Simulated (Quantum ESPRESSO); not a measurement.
# CrTe₂: 7 runs along one coordinate

System: CrTe₂ (P-3m1, 3 atoms in the cell).
Method: Kohn-Sham DFT of a periodic cell, PBEsol, GBRV 1.5 PBEsol, spin-polarised (Quantum ESPRESSO 7.5).

The 7 runs differ only in the geometry, by an even scaling of the cell at fixed fractional positions. The structure derives from a Materials Project entry.

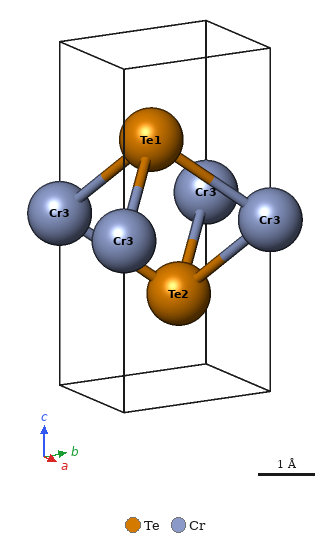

Figure 1. The structure of run 4 (ball-and-stick view of the cell of the calculation, seen slightly off an axis; atoms are numbered from 1 in the order of the input). An atom can appear more than once, as a periodic image.

## Input file of run 4
```
&CONTROL
  calculation = 'scf'
  prefix = 'pwscf'
  outdir = './tmp'
  pseudo_dir = './pseudo'
  tprnfor = .true.
  tstress = .true.
  disk_io = 'low'
/
&SYSTEM
  ibrav = 0
  celldm(1) = 8
  nat = 3
  ntyp = 2
  ecutwfc = 45
  ecutrho = 360
  nbnd = 23
  occupations = 'smearing'
  smearing = 'fd'
  degauss = 0.00367493
  nspin = 2
  starting_magnetization(1) = 0
  starting_magnetization(2) = 0.2143
/
&ELECTRONS
  conv_thr = 6d-10
  electron_maxstep = 120
  mixing_beta = 0.3
/
ATOMIC_SPECIES
Te   127.6000 te_pbesol_v1.uspp.F.UPF
Cr    51.9961 cr_pbesol_v1.5.uspp.F.UPF
CELL_PARAMETERS alat
  0.9125628217029   0.0000000000000   0.0000000000000
 -0.4562814108632   0.7903025861580   0.0000000000000
  0.0000000000000   0.0000000000000   1.4644322082627
ATOMIC_POSITIONS crystal
Te     0.6666666667    0.3333333333    0.7478754700
Te     0.3333333333    0.6666666667    0.2521245300
Cr     0.0000000000    0.0000000000    0.5000000000
K_POINTS automatic
8 8 5 0 0 0
```

## File pp_density.in of run 4
```
&INPUTPP
  prefix = 'pwscf'
  outdir = './tmp'
  filplot = 'density.dat'
  plot_num = 0
/
&PLOT
  nfile = 1
  filepp(1) = 'density.dat'
  iflag = 3
  output_format = 6
  fileout = 'density.cube'
/
```

## File pp_potential.in of run 4
```
&INPUTPP
  prefix = 'pwscf'
  outdir = './tmp'
  filplot = 'potential.dat'
  plot_num = 11
/
&PLOT
  nfile = 1
  filepp(1) = 'potential.dat'
  iflag = 3
  output_format = 6
  fileout = 'potential.cube'
/
```

## File pp_spin.in of run 4
```
&INPUTPP
  prefix = 'pwscf'
  outdir = './tmp'
  filplot = 'spin.dat'
  plot_num = 6
/
&PLOT
  nfile = 1
  filepp(1) = 'spin.dat'
  iflag = 3
  output_format = 6
  fileout = 'spin.cube'
/
```

Command:
```bash
OMP_NUM_THREADS=1 mpirun -n 2 pw.x -nk 2 -in pw.in > pw.out
OMP_NUM_THREADS=1 mpirun -n 1 pp.x -in pp_density.in > pp_density.out
OMP_NUM_THREADS=1 mpirun -n 1 pp.x -in pp_potential.in > pp_potential.out
OMP_NUM_THREADS=1 mpirun -n 1 pp.x -in pp_spin.in > pp_spin.out
```

Lattice vectors (Å) and fractional positions of run 4:
```
   3.863260    0.000000    0.000000
  -1.931630    3.345681    0.000000
   0.000000    0.000000    6.199553
Te  0.666667  0.333333  0.747875
Te  0.333333  0.666667  0.252125
Cr  0.000000  0.000000  0.500000
```

Run 5 has the same physical settings and fractional positions; its lattice vectors (Å) are:
```
   3.888845    0.000000    0.000000
  -1.944422    3.367838    0.000000
   0.000000    0.000000    6.240611
```

## Results, with one run withheld

```tsv
run	volume per atom (Å³)	free energy per atom, from the lowest run given (meV)	pressure (GPa)
1	25.108	0.00	0.33
2	25.642	1.18	−1.06
3	26.176	6.76	−2.31
4	26.710	16.25	−3.41
5	27.244	?	?
6	27.779	45.27	−5.26
7	28.313	64.04	−6.02
```

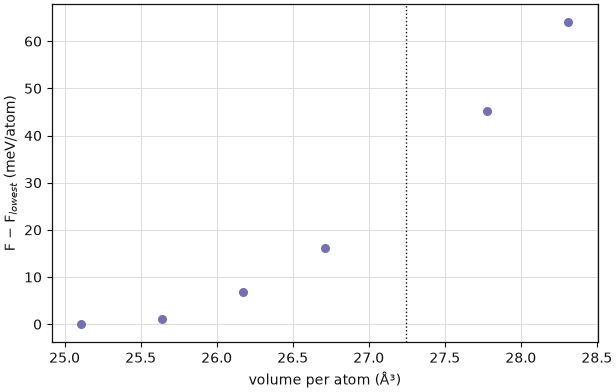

Figure 2. Free energy per atom of the runs given; the dotted line marks run 5.

Estimate the energy of run 5 from the others.

A cubic polynomial in V^(−2/3) (the Birch–Murnaghan form), fitted to the 6 runs given, misses them by under 0.01 meV per atom. With x = V^(−2/3) − 0.11227 Å⁻², it reads F = 13.663 − 6953.8 x + 8.6562e+05 x² + 2.4634e+06 x³ (meV per atom). At run 5 it gives 29.20 meV per atom, and the run itself gives 29.22. The slope of the fit gives a pressure −dF/dV of −4.37 GPa there, and the run prints −4.39 GPa. The fit has its minimum at 25.239 Å³ per atom, where V d²F/dV² gives 68.2 GPa. Cell shape and fractional positions are held, so this is the stiffness under even scaling; the relaxed bulk modulus wasn't computed and can be far lower in a crystal of layers, chains or molecules like this one.

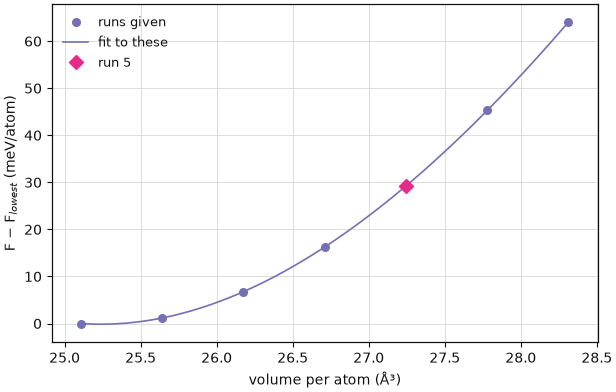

Figure 3. The fit and the withheld run.

## Some lines of the output (run 5)
```
[...]
     total energy              =    -228.28173129 Ry
     total energy              =    -228.28355453 Ry
     total energy              =    -228.28389733 Ry
     total energy              =    -228.28396658 Ry
     total energy              =    -228.28397508 Ry
     total energy              =    -228.28397764 Ry
     total energy              =    -228.28397810 Ry
     total energy              =    -228.28397835 Ry
     total energy              =    -228.28397838 Ry
     the Fermi energy is     7.0174 ev
!    total energy              =    -228.28397841 Ry
     The total energy is F=E-TS. E is the sum of the following terms:
     Computing stress (Cartesian axis) and pressure
          total   stress  (Ry/bohr**3)                   (kbar)     P=      -43.91
```

Notes on the run: negative rho.

Time and hardware: 7 timed runs behind this (PBEsol single point; inputs of 3 atoms) needed 39 to 50 s of wall time each (median 46 s), on 2 MPI ranks of Arm Neoverse V2. The hosts were shared, so the times are rough.
